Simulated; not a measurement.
**Ag2S: a trial structure relaxed**

Where does Ag2S go from the start given, structure reported for this formula (P2_12_12_1, No. 19)?

Program: an electronic-structure code. Level of theory: DFT PBE, scalar-relativistic, plane waves, PAW. These are calculated values, not measurements.

## (1) Starting point

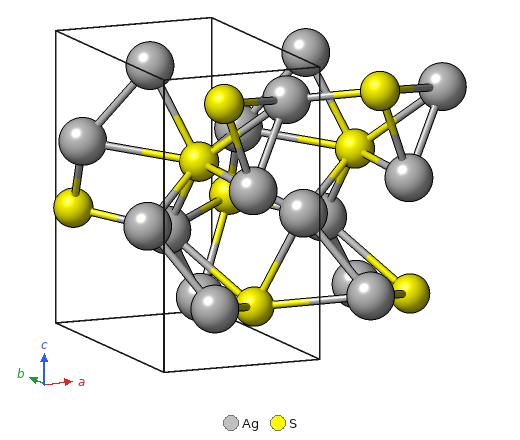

The starting structure, seen slightly off an axis (silver light grey, sulfur yellow). 2×1×1 cells are drawn.

Structure file:

```
CELL_PARAMETERS angstrom
4.14790 0.00000 0.00000
0.00000 6.72500 0.00000
0.00000 0.00000 7.29450
ATOMIC_POSITIONS crystal
Ag 0.51970 0.72150 0.34210
Ag 0.98030 0.27850 0.84210
Ag 0.48030 0.22150 0.15790
Ag 0.01970 0.77850 0.65790
Ag 0.34260 0.62260 0.92900
Ag 0.15740 0.37740 0.42900
Ag 0.65740 0.12260 0.57100
Ag 0.84260 0.87740 0.07100
S 0.59300 0.52900 0.60500
S 0.90700 0.47100 0.10500
S 0.40700 0.02900 0.89500
S 0.09300 0.97100 0.39500
```

## (2) Probe: one point at the start

input.yaml

```yaml
crystal:
  lattice:
    - [4.1479, 0.0, 0.0]
    - [0.0, 6.725, 0.0]
    - [0.0, 0.0, 7.2945]
  atoms:
    - { symbol: Ag, position: [0.5197, 0.7215, 0.3421] }
    - { symbol: Ag, position: [0.9803, 0.2785, 0.8421] }
    - { symbol: Ag, position: [0.4803, 0.2215, 0.1579] }
    - { symbol: Ag, position: [0.0197, 0.7785, 0.6579] }
    - { symbol: Ag, position: [0.3426, 0.6226, 0.929] }
    - { symbol: Ag, position: [0.1574, 0.3774, 0.429] }
    - { symbol: Ag, position: [0.6574, 0.1226, 0.571] }
    - { symbol: Ag, position: [0.8426, 0.8774, 0.071] }
    - { symbol: S, position: [0.593, 0.529, 0.605] }
    - { symbol: S, position: [0.907, 0.471, 0.105] }
    - { symbol: S, position: [0.407, 0.029, 0.895] }
    - { symbol: S, position: [0.093, 0.971, 0.395] }
basis:
  ecutwfc: 420
kpoints:
  mp_grid: { grid: [4, 4, 4] }
hamiltonian:
  xc: pbe
scf:
  occupations: { method: gaussian, width: 0.1 }
  lower_state_search: "off"
output:
  forces: true
  stress: true
  eigenvalues: true
```

Command:

```sh
$ dft run input.yaml --threads 4 --pin off --max-ram 10240MiB --backend cpu --events-out ev --progress --plain --runs-dir out
```

The log of the run (excerpt; [...] marks lines left out):

```text
[...]
SCF converged after 6 iterations
Free energy (F): -64330.495128 eV
[...]
E sigma→0 (E₀):  -64330.494316 eV
Entropy (-TS):   -0.001625 eV (-0.135 meV/atom)
Fermi energy:    14.562299 eV
[...]
--- Forces (eV/Å), atoms counted from 1 ---
  atom   1  Ag    -0.23181585     0.09600198    -0.72752869
  atom   2  Ag     0.23181585    -0.09600198    -0.72752869
  atom   3  Ag     0.23181585     0.09600198     0.72752869
  atom   4  Ag    -0.23181585    -0.09600198     0.72752869
  atom   5  Ag     1.01099478    -0.02088957     0.28015380
  atom   6  Ag    -1.01099478     0.02088957     0.28015380
  atom   7  Ag    -1.01099478    -0.02088957    -0.28015380
  atom   8  Ag     1.01099478     0.02088957    -0.28015380
[...]
--- Stress (GPa, compression-positive) ---
       14.200707       0.000000       0.000000
        0.000000      14.258879       0.000000
        0.000000       0.000000      16.548006
  P = ⅓ Tr σ = 15.0025 GPa (150.025 kbar)
--- Band table (eV; the first three rows and the last of 27) ---
[...]
```

It took 15 s on 4 threads of Intel Xeon Platinum 8259CL at 2.50GHz (Skylake/Cascade Lake), shared host; peak memory 0.97 GiB.

From the probe: pressure 15.0 GPa, largest force 2.17 eV/Å, gap on this mesh 0.13 eV. Stress or forces are large, so a loose relaxation on a coarse mesh comes first.

(Part 1 of 4 ends here.)
